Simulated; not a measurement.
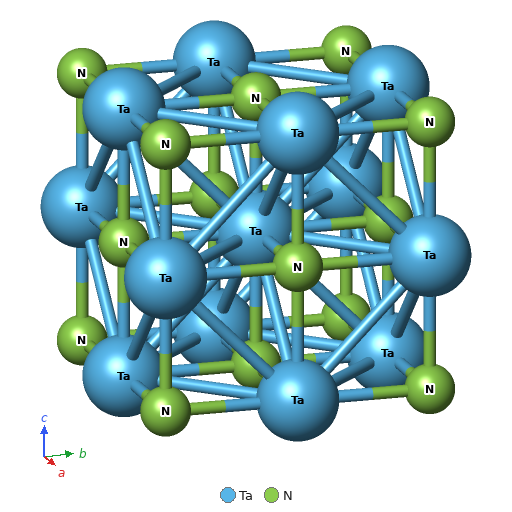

System: TaN, space group Fm-3m (No. 225). The picture shows the cell.

Starting cell:
```yaml
crystal:
  lattice:
    - [4.41727, 0.00000, 0.00000]
    - [0.00000, -4.41727, 0.00000]
    - [0.00000, 0.00000, -4.41727]
  atoms:
    - { symbol: Ta, position: [0.50000, 0.00000, 0.00000] }
    - { symbol: Ta, position: [0.00000, 0.50000, 0.00000] }
    - { symbol: Ta, position: [0.00000, 0.00000, 0.50000] }
    - { symbol: Ta, position: [0.50000, 0.50000, 0.50000] }
    - { symbol: N, position: [0.00000, 0.00000, 0.00000] }
    - { symbol: N, position: [0.50000, 0.50000, 0.00000] }
    - { symbol: N, position: [0.50000, 0.00000, 0.50000] }
    - { symbol: N, position: [0.00000, 0.50000, 0.50000] }
```

How it was computed, with an electronic-structure code: one atom of a crystal moved along a line, all else fixed, by plane-wave density functional theory with PAW datasets, free energies less that of the undisturbed cell; scalar-relativistic. Level: PBE, no spin polarisation.

```
       setting                                        value
   wave cutoff                                       420 eV
        k mesh                                     14×14×14
   occupations                                     Gaussian
smearing width                                      0.15 eV
       k shift                       (0, 0, 0) (mesh steps)
         start                                      relaxed
    moved atom                                            1
     direction  (0.7071, 0.7071, 0) (Cartesian unit vector)
```

The points at displacement −0.45, −0.15, 0.3 and 0.6 follow from computed ones by symmetry.

Describe the result: the energy change against displacement. The displacement takes the values −0.600, −0.450, −0.300, −0.150, 0.000, 0.150, 0.300, 0.450, 0.525, 0.600 Å.

The energy rises on both sides of the starting structure, which is therefore the lowest of these points. The energy change is 2.30 eV/cell at displacement −0.600 Å and 2.30 eV/cell at 0.600 Å; the lowest computed point is at displacement 0.000 Å (0.00 eV/cell).

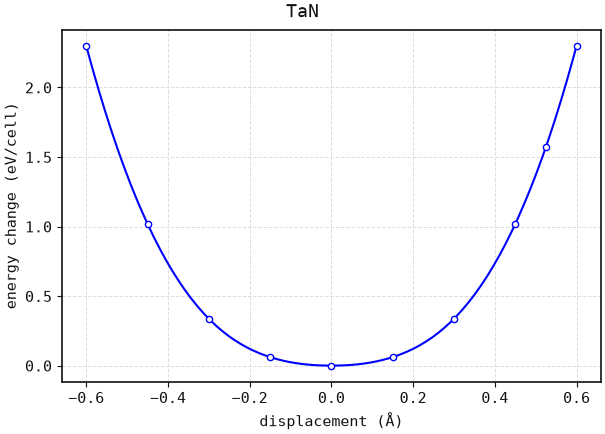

Timing: 6 of the runs behind this (PBE single point; inputs of 8 atoms) took 8.5 to 48 s of wall time each (median 43 s), on one thread of AMD EPYC 9R45 (Zen 5). Launch command: `dft run input.yaml --threads 1 --pin off --max-ram 2560MiB --backend cpu --events-out ev --progress --plain --runs-dir out`. The hosts were shared with other jobs. The program was a development build.
